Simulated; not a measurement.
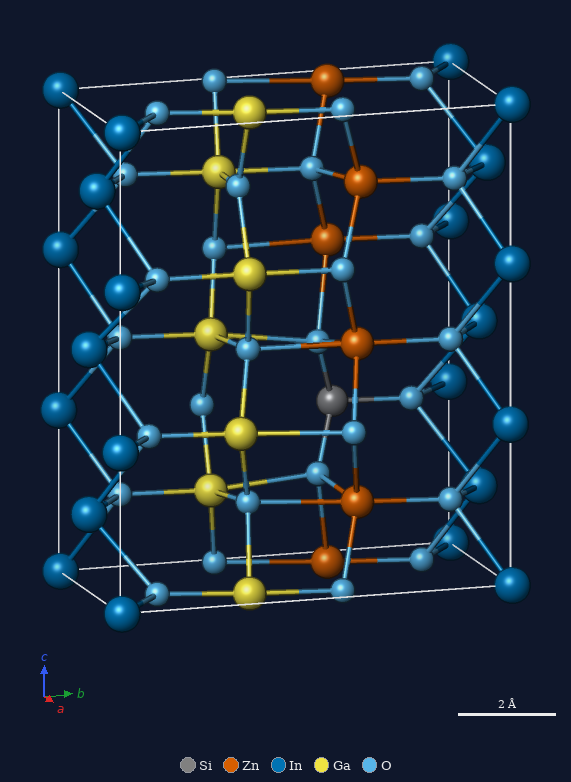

*The structure as given in the input (ball-and-stick view of the cell of the calculation, seen slightly off an axis). An atom can appear more than once, as a periodic image.*

# Single-point calculation of Zn₅In₆Ga₆SiO₂₄ (part 1 of 2)

Zn₅In₆Ga₆SiO₂₄ (defect cell, 42 atoms in the cell), computed with DFT PBE, scalar-relativistic, plane waves, PAW, spin-polarised.

The structure derives from a Materials Project entry.

The program's output
```
Warning: checkpoint.read: spin seed differs: saved a328ba83023b…, current f8a77c75ca4b…; the loaded state replaces the seed-built initial guess (but the starting_ns of a DFT+U solve that opens without the state's occupation matrices), so the run may converge into the producing seed's basin, or, where the symmetry group that follows from this deck's starting moments and starting_ns does not hold the saved magnetisation, lose that magnetisation at its first build. Where atoms have moved since the state was saved, this difference can also decide whether moments are moved with them. A self-consistent run of this deck without the state starts from its starting moments and, under a DFT+U term, its starting_ns
scf.n_extra_bands = 16 over 182 filled bands (N_el = 364.0): the run solves 198 bands
Engine: dft, x86_64-unknown-linux-gnu
Pseudopotentials: kind: paw
Pseudopotential: Si, paw, valence charge 4, recommended cutoff 420 eV (normal), Si.paw
Pseudopotential: Zn, paw, valence charge 12, recommended cutoff 420 eV (normal), Zn.paw
Pseudopotential: In, paw, valence charge 13, recommended cutoff 420 eV (normal), In.paw
Pseudopotential: Ga, paw, valence charge 13, recommended cutoff 420 eV (normal), Ga.paw
Pseudopotential: O, paw, valence charge 6, recommended cutoff 420 eV (normal), O.paw
Functional definition: PBE
  parameter kappa = 0.804
  parameter beta = 0.06672455060314922
  exchange = pbe_x(kappa = kappa, mu = beta*pi^2/3)
  correlation = pbe_c(beta = beta)
Crystal: 42 atoms, lattice volume = 511.349 Å³
Basis set: ecut = 420 eV, 9999 PW (Γ), exchange–correlation on 80×120×144 points (8 copies of the dense FFT grid, shifted against one another)
Bands: 198, of which v1, the nominal top of the filled ones, is band 182 counted from 1 (181 counted from 0)
Symmetry: 1 space group operations
Space group: P1 (ITA 1), of the structure as read, at distance tolerance 8.0e-5 Å
k-points: 4
Non-local potential: Si, projectors of the file, l = 0: 2, l = 1: 2, l = 2: 2
Non-local potential: Zn, projectors of the file, l = 0: 2, l = 1: 2, l = 2: 3, l = 3: 1
Non-local potential: In, projectors of the file, l = 0: 2, l = 1: 2, l = 2: 2, l = 3: 2
Non-local potential: Ga, projectors of the file, l = 0: 2, l = 1: 2, l = 2: 3, l = 3: 1
Non-local potential: O, projectors of the file, l = 0: 2, l = 1: 2, l = 2: 1
PAW form: soft (Blöchl's): semilocal exchange-correlation on the pseudo side does not see the compensation charge
PAW one-centre angular grid: Si, 110 points (default); XC on 64 Gauss nodes
PAW one-centre angular grid: Zn, 590 points (default); XC on 64 Gauss nodes
PAW one-centre angular grid: In, 590 points (default); XC on 64 Gauss nodes
PAW one-centre angular grid: Ga, 590 points (default); XC on 64 Gauss nodes
PAW one-centre angular grid: O, 110 points (default); XC on 64 Gauss nodes
Initial density: read from a saved state, or passed on in memory by an earlier SCF of this step, an earlier step, the calling program or the single point that the run made first
Stability of the state it starts from, as read at its close in the collinear treatment: not read negative (Ritz values of 1 − χ₀K, real part plus size of imaginary part, from 0.79 to 0.81, by its mixing steps under no symmetry); its run was given moments
Initial wavefunctions: pseudopotential atomic-orbital guess
Functional: x = pbe(κ = 0.804, μ = 0.2195149727645171), c = pbe(β = 0.06672455060314922)
iter 1 solved again at ethr=1.61e-7 eV; its pass at ethr=3.10e-3 eV (dr2=5.86e-4 eV) is discarded
SCF iter   1: F=—  HF=-87144.720834 eV  |F-HF|=—  |Δ(HF+E_count)|=         —  Δρ=4.04e-7 (↑4.04e-7 ↓3.16e-7)  dr2=1.58e-9  dr2_m=1.60e-10  M=-0.000 μB ∫|m|=0.000 μB  β_m=0.30  ethr=1.61e-7  ⟨swp⟩=3.0  Hψ=11052  notcnv=0
eigensolver tolerance schedule: the retry pair's looser diagonalisation over-reported the residual by 370614.24 of it (diagonalisation noise at an unbounded share of the residual, at the tolerance the schedule requests for it); recorded, not acted on — ethr = c·dr2/N_el stays at c = 1.0e-1
preconditioner: auto → Resta (q_TF=auto, 2.578 Å⁻¹)  ε∞=6.4  [insulator: Δε(μ)=0.051 eV  Ē_g=13.426 eV  σ=0.050 eV  W_gap=0.53  n_scr=154 (ndim 8)  ℏωp=31.3 eV  f_vac=0.034  D(μ)=8.71/eV (n_scr^D=52)  ε∞_Penn≈6.4]
spin=Collinear: Resta preconditioning applied to the charge; magnetization (m = ρ↑ − ρ↓) channel mixes plain (no charge-response kernel on spin).
SCF iter   2: F=—  HF=-87144.720777 eV  |F-HF|=—  |Δ(HF+E_count)|=   5.75e-5  Δρ=2.39e-7 (↑2.12e-7 ↓2.39e-7)  dr2=4.05e-10  dr2_m=1.06e-10  M=-0.000 μB ∫|m|=0.000 μB  β_m=0.35  ethr=1.00e-12  ⟨swp⟩=7.0  Hψ=7072  notcnv=0
SCF iter   3: F=-87144.720777 eV  HF=-87144.720777 eV  |F-HF|=1.75e-10  |Δ(HF+E_count)|=  2.04e-10  Δρ=1.70e-7 (↑1.61e-7 ↓1.70e-7)  dr2=2.18e-10  dr2_m=6.50e-11  M=-0.000 μB ∫|m|=0.000 μB  ethr=1.00e-12  ⟨swp⟩=1.0  Hψ=3200  notcnv=0
SCF 1 converged in 3 iterations: F = -87144.720777 eV  dr2 = 2.18e-10
  greatest PAW one-centre occupation: 0.997 electrons in one spin orbital (limit 2), on the Ga atom at site 15 (counted from 0), in its partial waves of l = 2
NSCF: frozen V_eff on 4 k-points
SCF converged after 3 iterations
Magnetization: -0.0000 μB (182.0000 up, 182.0000 down)
Absolute magnetization: 0.0000 μB (∫|ρ↑−ρ↓|, with the PAW one-centre terms)
Spin contamination: 0.0000 ħ² per cell (⟨S²⟩ above its minimum at these occupations)
Per-site moments (μB) at R_I (Å): [(2.5856534851850876e-7, 0.6900114902688461), (-3.4929924621799235e-8, 0.8187816946190666), (-5.657927538381914e-9, 0.8229367419883487), (-3.504808030116389e-8, 0.8187759316341202), (-5.446109191358204e-9, 0.8229173348645376), (-3.5868760263460486e-9, 0.8216073931635628), (-4.97742658154143e-8, 0.9056869739066709), (-1.4543049873426433e-8, 0.8949356812738718), (-3.500193079110375e-8, 0.9037128287844289), (-1.4488793438361431e-8, 0.894939364831252), (-3.528605853075251e-8, 0.9036917686515546), (-2.402087340013429e-8, 0.9123874609099847), (-8.788579391557595e-9, 0.7832748745985806), (-8.689554151569949e-9, 0.7833223470383159), (-7.483044619855029e-8, 0.7906075785281463), (-1.3582622895470907e-8, 0.8004213088014851), (-8.03997553755943e-8, 0.8018451870731824), (-8.058763941287915e-8, 0.8018531566016945), (-1.2966556743295004e-6, 0.6942499771566918), (1.2262760368091056e-7, 0.8187816946190666), (-3.311038883911124e-8, 0.8229367419883487), (1.2101656111715408e-7, 0.8187759316341202), (-3.1469615677547944e-8, 0.8229173348645376), (-8.054842742256894e-8, 0.8216073931635628), (-4.352779324702159e-8, 0.8020931992564669), (-4.3908575556110376e-8, 0.8020938458321619), (4.734245590227059e-9, 0.7970437659271328), (-8.856666453304106e-8, 0.8116633166660222), (-7.603713037100495e-8, 0.8092656894060944), (-7.78869832666903e-8, 0.8092544696658152), (9.992610344569301e-8, 0.7906075785281463), (-2.4144443929214436e-8, 0.7950823761200451), (-4.366561116635942e-8, 0.7833223470383159), (-2.4869851567175296e-8, 0.7950832238805116), (-4.2272989349470075e-8, 0.7832748745985806), (-1.1226154835304049e-7, 0.8004213088014851), (-1.2653724344031978e-6, 0.6900582904875655), (-1.2645354451057193e-6, 0.6900114902688461), (-1.2011448738916342e-6, 0.6914159004533431), (-2.2387822623059878e-8, 0.8198691133755226), (3.138203850432638e-9, 0.819160313061023), (5.63717702334686e-9, 0.8191609277235224)]
Free energy (F): -87144.720777 eV
Harris-Foulkes:  -87144.720777 eV  (|F-HF|=1.75e-10)
Internal energy: -87144.709887 eV  (E = F + TS)
E sigma→0 (E₀):  -87144.715332 eV
Entropy (-TS):   -0.010890 eV (-0.259 meV/atom)
Fermi energy:    11.262053 eV
--- Per-component energies (eV) ---
  E_band       = -120.438864
  E_kinetic    = 7064.139718
  E_local      = -34111.944476  (includes V_loc(G=0)·N_el)
  E_nonlocal   = 9093.486454
  E_hartree    = 14311.999256
  E_xc         = -4193.580316
  E_vxc        = -3483.011120  (∫ρ·V_xc dr)
  E_paw        = -50415.426625  (= ΣΔE_a)
  E_vpaw       = -7307.162998  (= ΣTr[D̂ρ^β])
  E_aug_tail   = 0.055862  (compensation charges beyond the density's cutoff)
  E_ewald      = -28893.439761
  E_smearing   = -0.010890  (= −TS)
  E_closure    = -0.000000  (closes the sum)
  Σ components = -87144.720777   (vs F -87144.720777, Δ=0.00e0)
--- Forces (eV/Å), atoms counted from 1 ---
  atom   1  Si    -0.00177874    -0.01163303     0.01956681
  atom   2  Zn    -0.01502356     0.00298895    -0.00251789
  atom   3  Zn     0.00506613     0.00025166     0.01322564
  atom   4  Zn     0.01362794     0.00400822    -0.00268481
  atom   5  Zn    -0.00688559     0.00108861     0.01250307
  atom   6  Zn     0.00020268    -0.00555565    -0.00912339
  atom   7  In    -0.00076423    -0.01177603     0.01631444
  atom   8  In    -0.02098895     0.00118725     0.01147144
  atom   9  In     0.01752976    -0.00103594     0.00881409
  atom  10  In     0.02072108     0.00149487     0.01096398
  atom  11  In    -0.01675029    -0.00098983     0.00942232
  atom  12  In     0.00061698     0.00244489    -0.00297449
  atom  13  Ga    -0.02021216     0.01066952    -0.01622520
  atom  14  Ga     0.01987539     0.01019808    -0.01537771
  atom  15  Ga    -0.00033819    -0.01772227    -0.01518778
  atom  16  Ga     0.00090753     0.01047956    -0.00062827
  atom  17  Ga     0.01117034    -0.00182651    -0.00727335
  atom  18  Ga    -0.01044896    -0.00119187    -0.00703915
  atom  19  O      0.00038305     0.00553359    -0.01599923
  atom  20  O      0.00556316     0.00109492    -0.00872173
  atom  21  O     -0.01158008    -0.00217999     0.00061919
  atom  22  O     -0.00530101     0.00108284    -0.00945350
  atom  23  O      0.01140571    -0.00225336     0.00111990
  atom  24  O     -0.00002897     0.00115556     0.00878145
  atom  25  O      0.00327867    -0.01004661     0.00161016
  atom  26  O     -0.00293394    -0.01015248     0.00122527
  atom  27  O      0.00000529    -0.00114320     0.00798699
  atom  28  O     -0.00046632     0.01015838    -0.00411704
  atom  29  O      0.00656501     0.00331398    -0.00910132
  atom  30  O     -0.00717646     0.00366710    -0.00913746
  atom  31  O      0.00046606     0.00571829    -0.00147526
  atom  32  O      0.01076654    -0.00181541     0.00225122
  atom  33  O     -0.01453070    -0.00191493     0.00596178
  atom  34  O     -0.01107170    -0.00286029     0.00228464
  atom  35  O      0.01359228    -0.00259415     0.00653246
  atom  36  O      0.00043876    -0.00206863    -0.00033641
  atom  37  O      0.00797454     0.00327985     0.00116873
  atom  38  O     -0.00598786     0.00528652     0.00085551
  atom  39  O      0.00210110     0.00226848    -0.00702452
  atom  40  O      0.00008374    -0.00561898    -0.00672889
  atom  41  O      0.00055559     0.00376046     0.00432901
  atom  42  O     -0.00062929     0.00325868     0.00413666
  max |Σ_I F_I| component: 1.74e-5 eV/Å
--- Band table (eV; the first three rows and the last of 8) ---
  k-point 0 ↑: bands = ["-11.0494", "-10.4764", "-10.2749", "-10.2058", "-10.0816", "-9.9077", "-9.8630", "-9.7116", "-9.6473", "-9.6129", "-9.5721", "-9.5243", "-9.5143", "-9.3483", "-9.2854", "-9.2207", "-9.1129", "-9.0846", "-9.0579", "-9.0013", "-8.9830", "-8.9179", "-8.8190", "-8.7925", "-5.6665", "-5.6509", "-5.5266", "-5.5126", "-5.4805", "-5.4746", "-5.4356", "-5.4345", "-5.4160", "-5.4002", "-5.3891", "-5.3871", "-5.3688", "-5.3610", "-5.3111", "-5.2550",
      "-5.2271", "-5.1635", "-5.1476", "-5.1439", "-5.1110", "-5.1098", "-5.0688", "-5.0601", "-5.0274", "-4.9816", "-4.9567", "-4.8448", "-4.8284", "-4.8209", "-4.7955", "-4.7833", "-4.7664", "-4.7152", "-4.6977", "-4.6724", "-4.6699", "-4.6543", "-4.6215", "-4.6045", "-4.5845", "-4.5832", "-4.5615", "-4.5391", "-4.5305", "-4.5027", "-4.4689", "-4.4626", "-4.4440", "-4.4072", "-4.3983", "-4.3853", "-4.3279", "-4.2591", "-4.1354", "-4.1008",
      "-4.0767", "-4.0260", "-4.0030", "-3.7282", "0.8780", "1.0685", "1.4251", "1.5547", "2.0000", "2.0291", "2.3507", "2.4280", "2.4643", "2.4821", "2.6201", "2.7188", "2.8054", "2.8200", "2.8287", "2.8933", "2.9049", "2.9566", "2.9608", "3.0017", "3.0465", "3.1319", "3.1345", "3.1770", "3.3400", "3.3762", "3.4149", "3.4412", "3.4728", "3.5346", "3.5645", "3.5847", "3.5906", "3.6499", "3.6976", "3.7056",
      "3.7452", "3.8021", "3.8487", "3.8761", "3.9203", "4.0199", "4.0335", "4.1255", "4.1725", "4.2594", "4.2987", "4.3529", "4.3541", "4.4494", "4.5235", "4.5768", "4.6852", "4.7982", "4.8948", "4.9448", "5.0945", "5.1546", "5.1576", "5.3414", "5.3461", "5.4291", "5.4384", "5.5225", "5.5338", "5.6397", "5.8590", "5.9474", "6.0566", "6.0645", "6.0677", "6.1800", "6.2637", "6.2796", "6.3262", "6.3889",
      "6.4599", "6.4745", "6.5404", "6.5524", "6.6031", "6.6888", "6.7507", "6.7605", "6.9573", "6.9959", "7.0468", "7.0662", "7.0714", "7.1764", "7.2124", "7.2568", "7.2893", "7.4809", "7.5183", "7.5465", "7.6087", "8.7191", "11.6406", "11.7987", "11.8353", "12.3932", "12.8368", "12.8389", "12.8806", "13.2493", "13.4159", "13.5614", "13.7339", "13.8269", "13.9059", "14.2328", "14.6434", "14.6542"]
```

Timing: the run behind this (42 atoms in its input, 3 SCF iterations) needed 19 s of wall time on 4 threads of AMD EPYC 9R45 (Zen 5), with a peak memory of 2.9 GiB. Command: `dft run input.yaml --threads 4 --pin off --max-ram 10240MiB --backend cpu --events-out ev --progress --plain --runs-dir out`. The host was shared with other jobs. The program was a development build.
